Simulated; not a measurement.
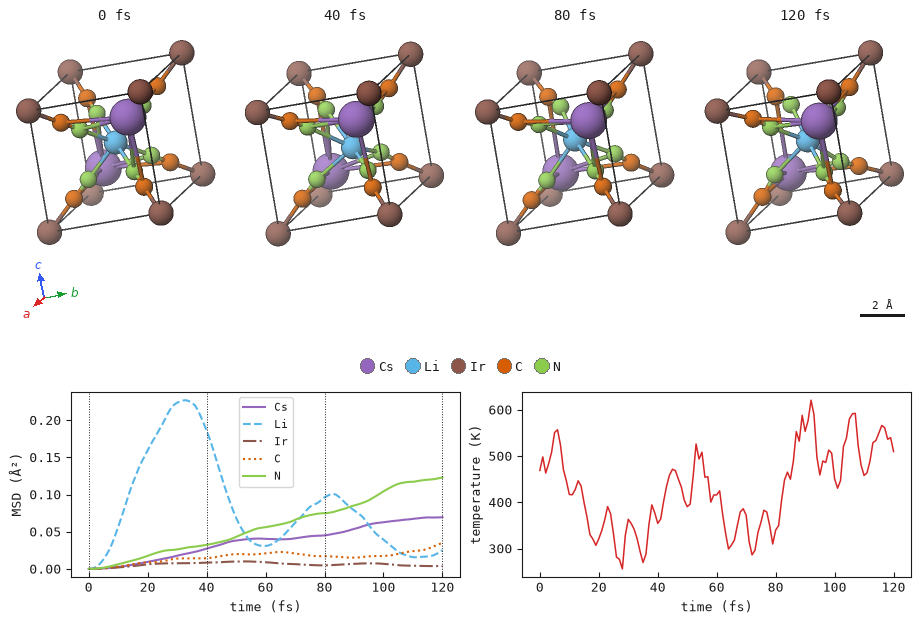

First-principles dynamics of a 16-atom cell of Cs$_{2}$LiIrC$_{6}$N$_{6}$ (set up in Fm-3m), 120 fs long. Frames and the history of the run. A ball-and-stick model of the reduced simulation cell, seen slightly off an axis. Bonds to atoms that aren't drawn are left out. Lengths and directions refer to the drawn axes.

Level of theory: DFT PBEsol, scalar-relativistic, plane waves, PAW. Settings: plane-wave cutoff 420 eV; k-point mesh 2 × 2 × 2; Fermi-Dirac smearing 0.05 eV; Langevin thermostat (NVT); set temperature 500 K; time step 1 fs; friction 0.02 per fs.

Question: What do the frames and curves show?

Answer: In the second half of the run the atoms are, in the root-mean-square, this far from where they began (common drift taken out): N 0.30 Å, Cs 0.23 Å, Li 0.23 Å, C 0.14 Å, Ir 0.08 Å. The run lasts only 120 fs, too short to tell vibration from diffusion. The mean temperature in the second half is 455 K (standard deviation 93 K). The potential energy in the second half lies on average 29.8 meV per atom above the first frame.

Timing: the PBEsol dynamics run behind this (16 atoms in its input) took 13 min of wall time on one thread of Arm Neoverse V2, with a peak memory of 0.71 GiB. The command was `dft run input.yaml --threads 1 --pin off --max-ram 3072MiB --backend cpu --events-out ev --progress --plain --runs-dir out`. The host was shared with other jobs. The program was a development build.
